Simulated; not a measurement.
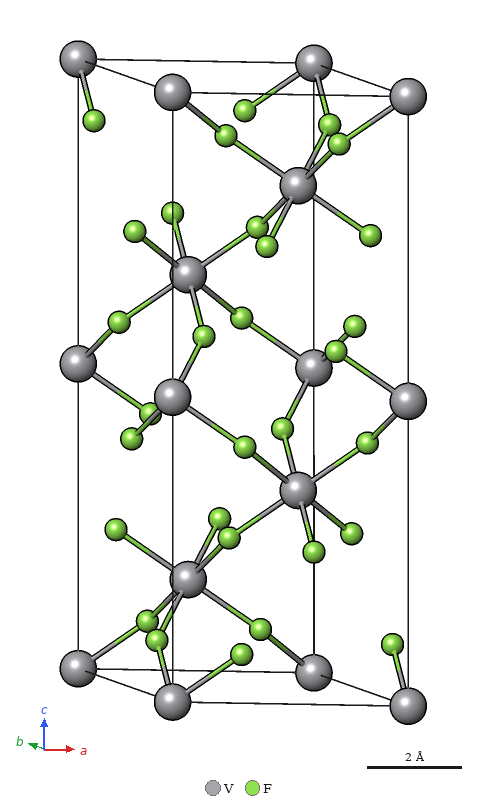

A ball-and-stick rendering, viewed slightly off an axis. The lines enclose the conventional unit cell; boundary atoms appear with their images.

Size of the cell: a = 5.10 Å, b = 5.10 Å, c = 13.26 Å, α = 90.00°, β = 90.00°, γ = 120.00°.

Connected in the drawing: F–V up to 2.41 Å (cut-off distances).

The composition is VF3.

Q: State the lattice type.

A: Rhombohedral (trigonal R) lattice; the crystal system is trigonal.

Q: Give the coordination environment of F.

A: Each F has two V in a bent arrangement at about 1.9 Å.

Q: How do the bonded atoms link up through the crystal?

A: The bonds build a three-dimensional framework.

The model is a structure as deposited in the Crystallography Open Database, scaled to 96.1 % of the listed volume; its atoms and cell weren't optimised. It was run through an electronic-structure code as a DFT input.

At this level of theory the cell isn't at rest (compressed, at 5 GPa), so its distances can differ from those at equilibrium, the more so the softer the solid.

The run behind this (8 atoms in its input) took 1.9 min of wall time on one thread (processor not recorded). The program was a development build.
